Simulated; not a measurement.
SiC: geometry relaxation (part 2 of 3)

SiC (slab, 12 atoms in the cell); DFT r2SCAN, scalar-relativistic, plane waves, PAW, no spin polarisation; cutoff 500 eV, 9×5×1 k-mesh, Gaussian smearing of 0.05 eV. The structure derives from an entry of the Crystallography Open Database. The input holds or restrains some coordinates. It belongs to a series of runs on one base structure; here: clean slab, lower half held.

Geometry of the input (Å; fractional positions):
```
3.0752  0.0000  0.0000
0.0000  5.0482  0.0000
0.0000  0.0000  23.2141
Si 0.0000  0.9954  0.3662
C  0.0000  0.6196  0.3662
Si 0.5000  0.4954  0.4044
C  0.5000  0.1196  0.4044
Si 0.5000  0.9954  0.4809
C  0.5000  0.6196  0.4809
Si 0.0000  0.4954  0.5191
C  0.0000  0.1196  0.5191
Si 0.0000  0.9954  0.5956
C  0.0000  0.6196  0.5956
Si 0.5000  0.4954  0.6338
C  0.5000  0.1196  0.6338
```

**Output, continued**
```
SCF iter   1: F=—  HF=-5342.209708 eV  |F-HF|=—  |Δ(HF+E_count)|=         —  Δρ=6.59e-4  dr2=2.16e-3  dr2_τ=1.55e-3  ethr=1.04e-4  p=0.018 e·Å  D=8.83e-3 V/Å  ΔV_dip=-0.20 eV  dr2_dipole=1.26e-5  V_vac-E_F(+/−)=4.95/5.15 eV  ⟨swp⟩=2.5  Hψ=1165  notcnv=0  defer=95
efield: sawtooth ramp at fractional position 0.9800 (handed on by an earlier solve), width 0.0400; the density the first Hamiltonian is built on has a dipole p = 0.018 e·Å; the dipole correction subtracts the counter field D = 8.83e-3 V/Å, which shifts the + side's vacuum level by -0.20 eV against the − side's; the planar-averaged density in the ramp window peaks in size at 1.8e-8 e/Å³
preconditioner: auto → Resta (q_TF=auto, 1.950 Å⁻¹)  ε∞=2.4  [insulator: Δε(μ)=0.821 eV  Ē_g=11.564 eV  σ=0.050 eV  W_gap=1.00  n_scr=36 (ndim 8)  ℏωp=13.6 eV  f_vac=0.575  D(μ)=0.00/eV (n_scr^D=0)  ε∞_Penn≈2.4  vacuum switching on, ρ_ref=9.7e-3 e/Å³]
SCF iter   2: F=—  HF=-5342.209495 eV  |F-HF|=—  |Δ(HF+E_count)|=   2.13e-4  Δρ=3.01e-4  dr2=3.09e-4  dr2_τ=6.74e-6  ethr=4.51e-6  p=0.016 e·Å  D=8.07e-3 V/Å  ΔV_dip=-0.19 eV  dr2_dipole=1.46e-5  V_vac-E_F(+/−)=4.96/5.15 eV  ⟨swp⟩=2.3  Hψ=966  notcnv=0  defer=96
SCF iter   3: F=—  HF=-5342.209468 eV  |F-HF|=—  |Δ(HF+E_count)|=   2.74e-5  Δρ=1.25e-4  dr2=6.30e-5  dr2_τ=1.25e-6  ethr=6.44e-7  p=0.018 e·Å  D=9.21e-3 V/Å  ΔV_dip=-0.21 eV  dr2_dipole=9.40e-6  V_vac-E_F(+/−)=4.94/5.15 eV  ⟨swp⟩=2.1  Hψ=770  notcnv=0  defer=96
SCF iter   4: F=—  HF=-5342.209455 eV  |F-HF|=—  |Δ(HF+E_count)|=   1.27e-5  Δρ=5.11e-5  dr2=3.84e-5  dr2_τ=6.13e-7  ethr=1.31e-7  p=0.017 e·Å  D=8.51e-3 V/Å  ΔV_dip=-0.20 eV  dr2_dipole=1.56e-5  V_vac-E_F(+/−)=4.95/5.15 eV  ⟨swp⟩=2.7  Hψ=849  notcnv=0  defer=96
SCF iter   5: F=—  HF=-5342.209450 eV  |F-HF|=—  |Δ(HF+E_count)|=   4.69e-6  Δρ=2.19e-5  dr2=2.04e-6  dr2_τ=7.59e-8  ethr=7.99e-8  p=0.018 e·Å  D=9.04e-3 V/Å  ΔV_dip=-0.21 eV  dr2_dipole=2.34e-7  V_vac-E_F(+/−)=4.94/5.15 eV  ⟨swp⟩=2.2  Hψ=634  notcnv=0  defer=96
SCF iter   6: F=—  HF=-5342.209451 eV  |F-HF|=—  |Δ(HF+E_count)|=   3.47e-7  Δρ=7.21e-6  dr2=2.24e-7  dr2_τ=1.35e-8  ethr=4.26e-9  p=0.018 e·Å  D=8.99e-3 V/Å  ΔV_dip=-0.21 eV  dr2_dipole=3.69e-9  V_vac-E_F(+/−)=4.94/5.15 eV  ⟨swp⟩=2.8  Hψ=774  notcnv=0  defer=96
SCF iter   7: F=-5342.209451 eV  HF=-5342.209451 eV  |F-HF|=1.24e-8  |Δ(HF+E_count)|=   6.92e-8  Δρ=2.16e-6  dr2=1.51e-8  dr2_τ=1.58e-9  ethr=2.08e-10  p=0.018 e·Å  D=9.00e-3 V/Å  ΔV_dip=-0.21 eV  dr2_dipole=6.56e-13  V_vac-E_F(+/−)=4.94/5.15 eV  ⟨swp⟩=20.7  Hψ=5204  notcnv=0
SCF 5 converged in 7 iterations: F = -5342.209451 eV  dr2 = 1.51e-8
relax step   5: F+E_penalty+E_count = -5342.20945067 eV  Δ(F+E_penalty+E_count) = -1.248e-3 eV  max|allowed force component| = 3.776e-2 eV/Å  Δτ_max = 0.0120 Å  (7 SCF iters, accepted)
SCF iter   1: F=—  HF=-5342.209660 eV  |F-HF|=—  |Δ(HF+E_count)|=         —  Δρ=2.29e-4  dr2=2.28e-4  dr2_τ=2.05e-4  ethr=3.39e-6  p=0.018 e·Å  D=9.00e-3 V/Å  ΔV_dip=-0.21 eV  dr2_dipole=8.33e-8  V_vac-E_F(+/−)=4.94/5.15 eV  ⟨swp⟩=2.1  Hψ=1150  notcnv=0  defer=38
efield: sawtooth ramp at fractional position 0.9800 (handed on by an earlier solve), width 0.0400; the density the first Hamiltonian is built on has a dipole p = 0.018 e·Å; the dipole correction subtracts the counter field D = 9.00e-3 V/Å, which shifts the + side's vacuum level by -0.21 eV against the − side's; the planar-averaged density in the ramp window peaks in size at 1.5e-8 e/Å³
preconditioner: auto → Resta (q_TF=auto, 1.950 Å⁻¹)  ε∞=2.4  [insulator: Δε(μ)=0.820 eV  Ē_g=11.564 eV  σ=0.050 eV  W_gap=1.00  n_scr=36 (ndim 8)  ℏωp=13.6 eV  f_vac=0.575  D(μ)=0.00/eV (n_scr^D=0)  ε∞_Penn≈2.4  vacuum switching on, ρ_ref=9.7e-3 e/Å³]
SCF iter   2: F=—  HF=-5342.209613 eV  |F-HF|=—  |Δ(HF+E_count)|=   4.68e-5  Δρ=9.53e-5  dr2=3.24e-5  dr2_τ=3.49e-7  ethr=4.75e-7  p=0.018 e·Å  D=9.09e-3 V/Å  ΔV_dip=-0.21 eV  dr2_dipole=3.77e-7  V_vac-E_F(+/−)=4.94/5.15 eV  ⟨swp⟩=2.1  Hψ=932  notcnv=0  defer=58
SCF iter   3: F=—  HF=-5342.209585 eV  |F-HF|=—  |Δ(HF+E_count)|=   2.80e-5  Δρ=2.24e-5  dr2=3.83e-6  dr2_τ=1.98e-7  ethr=6.76e-8  p=0.019 e·Å  D=9.35e-3 V/Å  ΔV_dip=-0.22 eV  dr2_dipole=1.17e-6  V_vac-E_F(+/−)=4.94/5.15 eV  ⟨swp⟩=2.0  Hψ=775  notcnv=0  defer=58
SCF iter   4: F=—  HF=-5342.209585 eV  |F-HF|=—  |Δ(HF+E_count)|=   3.21e-7  Δρ=1.26e-5  dr2=9.92e-7  dr2_τ=1.98e-8  ethr=7.98e-9  p=0.018 e·Å  D=9.15e-3 V/Å  ΔV_dip=-0.21 eV  dr2_dipole=2.96e-7  V_vac-E_F(+/−)=4.94/5.15 eV  ⟨swp⟩=2.3  Hψ=806  notcnv=0  defer=58
SCF iter   5: F=—  HF=-5342.209585 eV  |F-HF|=—  |Δ(HF+E_count)|=   2.21e-8  Δρ=5.86e-6  dr2=1.16e-7  dr2_τ=8.40e-9  ethr=2.07e-9  p=0.018 e·Å  D=9.22e-3 V/Å  ΔV_dip=-0.21 eV  dr2_dipole=1.11e-9  V_vac-E_F(+/−)=4.94/5.15 eV  ⟨swp⟩=2.2  Hψ=623  notcnv=0  defer=58
SCF iter   6: F=-5342.209585 eV  HF=-5342.209585 eV  |F-HF|=1.61e-9  |Δ(HF+E_count)|=   2.13e-8  Δρ=1.80e-6  dr2=9.01e-9  dr2_τ=5.37e-10  ethr=2.08e-10  p=0.018 e·Å  D=9.21e-3 V/Å  ΔV_dip=-0.21 eV  dr2_dipole=8.94e-11  V_vac-E_F(+/−)=4.94/5.15 eV  ⟨swp⟩=19.0  Hψ=4850  notcnv=0
SCF 6 converged in 6 iterations: F = -5342.209585 eV  dr2 = 9.01e-9
relax step   6: F+E_penalty+E_count = -5342.20958495 eV  Δ(F+E_penalty+E_count) = -1.343e-4 eV  max|allowed force component| = 5.319e-3 eV/Å  Δτ_max = 0.0045 Å  (6 SCF iters, accepted)
iter 1 solved again at ethr=1.88e-11 eV; its pass at ethr=3.10e-3 eV (dr2=9.03e-9 eV) is discarded
SCF iter   1: F=—  HF=-5342.209585 eV  |F-HF|=—  |Δ(HF+E_count)|=         —  Δρ=1.80e-6  dr2=9.01e-9  dr2_τ=5.36e-10  ethr=1.88e-11  p=0.018 e·Å  D=9.21e-3 V/Å  ΔV_dip=-0.21 eV  dr2_dipole=8.94e-11  V_vac-E_F(+/−)=4.94/5.15 eV  ⟨swp⟩=1.1  Hψ=1620  notcnv=0
efield: sawtooth ramp at fractional position 0.9800 (kept from the solve that this one continues, or follows in the run), width 0.0400; the density the first Hamiltonian is built on has a dipole p = 0.018 e·Å; the dipole correction subtracts the counter field D = 9.21e-3 V/Å, which shifts the + side's vacuum level by -0.21 eV against the − side's; the planar-averaged density in the ramp window peaks in size at 1.5e-8 e/Å³
preconditioner: auto → Resta (q_TF=auto, 1.950 Å⁻¹)  ε∞=2.4  [insulator: Δε(μ)=0.820 eV  Ē_g=11.563 eV  σ=0.050 eV  W_gap=1.00  n_scr=36 (ndim 8)  ℏωp=13.6 eV  f_vac=0.575  D(μ)=0.00/eV (n_scr^D=0)  ε∞_Penn≈2.4  vacuum switching on, ρ_ref=9.7e-3 e/Å³]
SCF iter   2: F=-5342.209585 eV  HF=-5342.209585 eV  |F-HF|=1.41e-9  |Δ(HF+E_count)|=   2.41e-9  Δρ=9.89e-7  dr2=2.27e-9  dr2_τ=1.19e-10  ethr=1.88e-11  p=0.018 e·Å  D=9.21e-3 V/Å  ΔV_dip=-0.21 eV  dr2_dipole=2.38e-11  V_vac-E_F(+/−)=4.94/5.15 eV  ⟨swp⟩=11.0  Hψ=3877  notcnv=0
SCF 7 converged in 2 iterations: F = -5342.209585 eV  dr2 = 2.27e-9
```

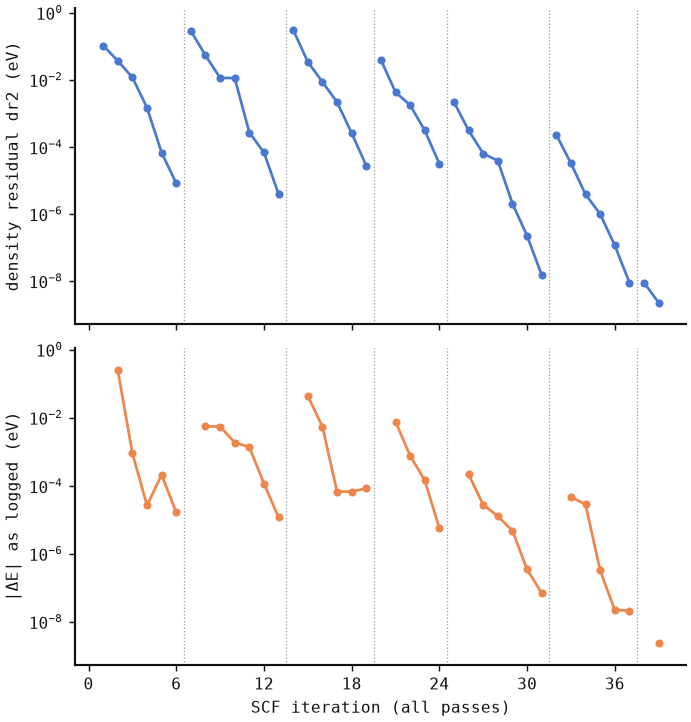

Convergence of the self-consistent field: density residual dr2 and size of the energy change against the SCF iteration. Dotted lines part the SCF passes that the log prints in full.

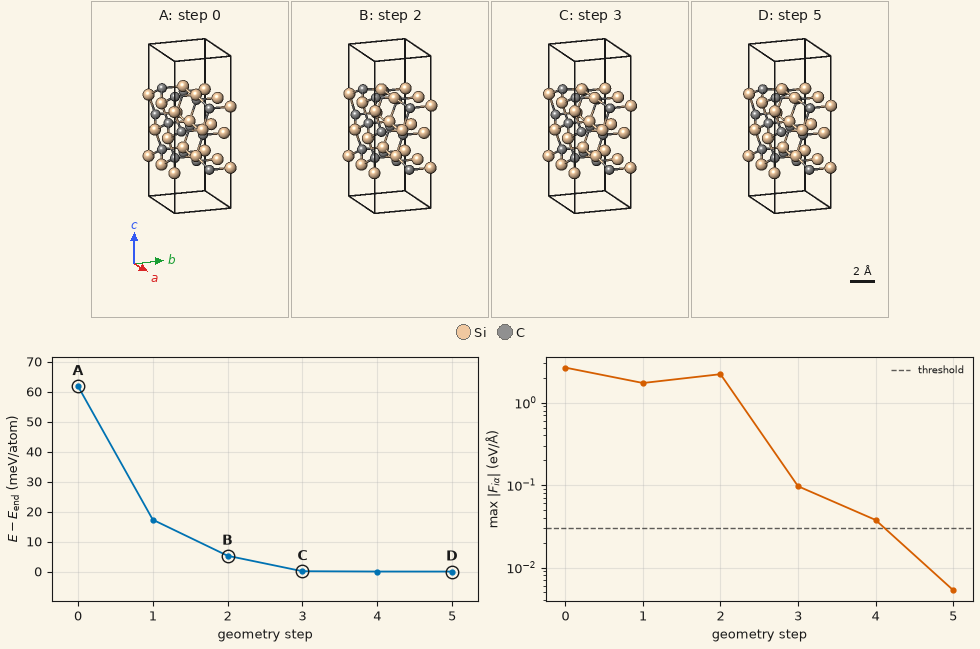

Frames of the restrained relaxation (ball-and-stick view of the 2 × 1 repeat of the cell, with the vacuum cut short, seen slightly off an axis) above the curves, on which the letters mark them (the first geometry is step 0 here and step 1 in the log).

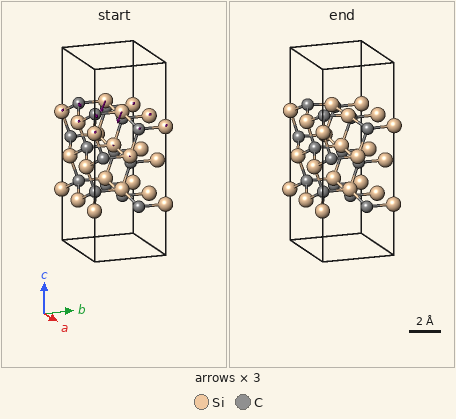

Before (left) and after (right) the restrained relaxation, at one scale (ball-and-stick view of the 2 × 1 repeat of the cell, with the vacuum cut short, seen slightly off an axis). The pink arrows give the displacements, magnified 3 times. The atom that moves furthest is Si11 (0.28 Å). By element the largest moves are Si 0.28 Å, C 0.12 Å. The cell doesn't change. Among the contacts that change: Si11–C12 1.897 → 1.727 Å, Si7–C10 1.883 → 1.969 Å, Si9–C12 1.883 → 1.815 Å, C8–Si9 1.883 → 1.946 Å. Among the angles that change: Si7–C10–Si11 109.5° → 98.5°, C10–Si11–C12 109.5° → 117.6°, C12–Si9–C12 109.5° → 115.8°. Over 5 geometry steps the energy falls by 61.8 meV per atom. Largest force component left free by the constraints: 2.7 eV/Å at the start, 0.0053 eV/Å at the end. (Atoms are counted from 1 in the order of the input.)

```
WARN: The output density's exchange-correlation potential varies sharply where the density is thin. Do not read a vacuum level from v_tot or v_xc, or from such a field of the output density. On a cell that repeats whose density bears no net charge and no dipole along the vacuum's axis use v_es (v_loc + v_h of the components); under efield.dipole_correction with no amplitude use v_es + v_field, which holds any external_charges[].barrier, or the levels of the report's work_function block, which leave it out; under a non-zero efield.amplitude the vacuum is tilted and has no level; on a cell that repeats and bears such a dipole with no correction it is tilted too, and efield.dipole_correction with no amplitude gives each side of its ramp a level where efield: is served; in a cell that repeats whose density bears a net charge (total_charge, or a fill off its count) it is curved and has none; of a slab under crystal.periodic whose density bears no net charge use v_es, which has a level on each side, short of where the two are joined; of another it falls or rises all the way out and has none; of a slab beside external_charges read slab_vacuum_level instead, which it has where they leave it neutral. The grid or the basis barely resolves most such structure, and the values can differ between equally converged runs; as a rule a tighter scf.convergence.dr2_threshold does not remove it. Where the density itself ripples (under the LDA too) a higher basis.ecutwfc lessens it. The files hold the spikes' plane waves up to the density's cutoff. Files: v_tot_of_output_density and the like, and their columns of v_z.tsv (output.write_potential); v_xc_of_output_density and the like, and their columns of v_comp_z.tsv (output.write_potential_components). Measured: with its Gaussian average of σ = 0.25 Å subtracted twice, the exchange-correlation potential is over 0.1 eV at 913 of the grid points where the equally averaged density (valence and model cores) is under 1e-3 e/Å³, and 0.290 eV at the most among them, at an averaged density of 9.9e-4 e/Å³. The input density's (outcome.potential() and, of a run that writes arrays, v_tot and v_xc) is over 0.1 eV, so measured, at 546 points of its own thin density, 0.291 eV at the most. See output.write_potential in the manual, Limitations
SCF converged after 2 iterations
Free energy (F): -5342.209585 eV
Harris-Foulkes:  -5342.209585 eV  (|F-HF|=1.41e-9)
Internal energy: -5342.209585 eV  (E = F + TS)
E sigma→0 (E₀):  -5342.209585 eV
Fermi energy:    0.209248 eV
Dipole field:    D = 0.009209 V/Å  (p = 0.018340 e·Å, saw-weighted, corrected)
Work function:   Φ+ = 4.9378 eV   Φ− = 5.1515 eV
Levels:          The Fermi level and band energies are counted from a zero that moves with the ramp; work functions are not
--- Per-component energies (eV) ---
  E_band       = -314.346927
  E_kinetic    = 803.554874
  E_local      = -23700.481657  (includes V_loc(G=0)·N_el)
  E_nonlocal   = 303.795293
  E_hartree    = 11501.255892
  E_xc         = -601.900965
  E_vxc        = -704.036117  (∫ρ·V_xc dr)
  E_paw        = -3720.848235  (= ΣΔE_a)
  E_vpaw       = -53.689826  (= ΣTr[D̂ρ^β])
  E_aug_tail   = 0.000050  (compensation charges beyond the density's cutoff)
  E_vtau       = 33.986982  (kinetic-family band-sum trace: ∫τ·v_τ [+ j·A + Jᵃ·Aᵃ] dr)
  E_efield     = 0.000084  (sawtooth field / dipole correction)
  E_vefield    = 0.012163  (∫n·V_field dr)
  E_ewald      = 10073.022318
  E_core_change = -0.607240  (= ΣΔE_core)
  E_smearing   = -0.000000  (= −TS)
  E_closure    = 0.000000  (closes the sum)
  Σ components = -5342.209585   (vs F -5342.209585, Δ=0.00e0)
--- Forces (eV/Å), atoms counted from 1 ---
  atom   1  Si    -0.00000000    -2.65880022     1.93599513
  atom   2  C      0.00000000     1.54456708     1.38253412
  atom   3  Si     0.00000000     0.92739997    -2.75738337
  atom   4  C      0.00000000     0.59901004    -1.21831380
  atom   5  Si     0.00000000    -0.51070822     0.08216073
  atom   6  C      0.00000000     0.09875259     0.57736789
  atom   7  Si     0.00000000     0.00166125     0.00212123
  atom   8  C     -0.00000000    -0.00254698    -0.00084013
  atom   9  Si     0.00000000     0.00384704    -0.00535870
  atom  10  C     -0.00000000    -0.00034269     0.00143849
  atom  11  Si     0.00000000    -0.00337148     0.00058077
  atom  12  C      0.00000000     0.00054007    -0.00025435
  max |Σ_I F_I| component: 4.80e-5 eV/Å
--- Band table (eV; the first three rows and the last of 15) ---
  k-point 0: bands = ["-16.6501", "-15.5142", "-13.9964", "-13.0140", "-12.0262", "-11.0755", "-9.3170", "-8.3928", "-8.3608", "-6.4197", "-5.7277", "-5.2441", "-4.0266", "-3.2191", "-2.9014", "-2.7637", "-2.3029", "-2.2701", "-1.7896", "-1.2144", "-1.1175", "-0.9157", "-0.2400", "-0.1998", "1.4575", "2.5231", "3.0789", "4.1112", "4.6378", "5.0012", "5.2121", "5.4722", "5.9232", "6.1532", "6.8009", "6.9122"]
```

A run of the r2SCAN relaxation behind this (12 atoms in its input) took 1.8 min on 4 threads of Arm Neoverse V1, with a peak memory of 1.4 GiB. The command was `dft run input.yaml --threads 4 --pin off --max-ram 10240MiB --backend cpu --events-out ev --progress --plain --runs-dir out`. The host was shared with other jobs. The program was a development build.
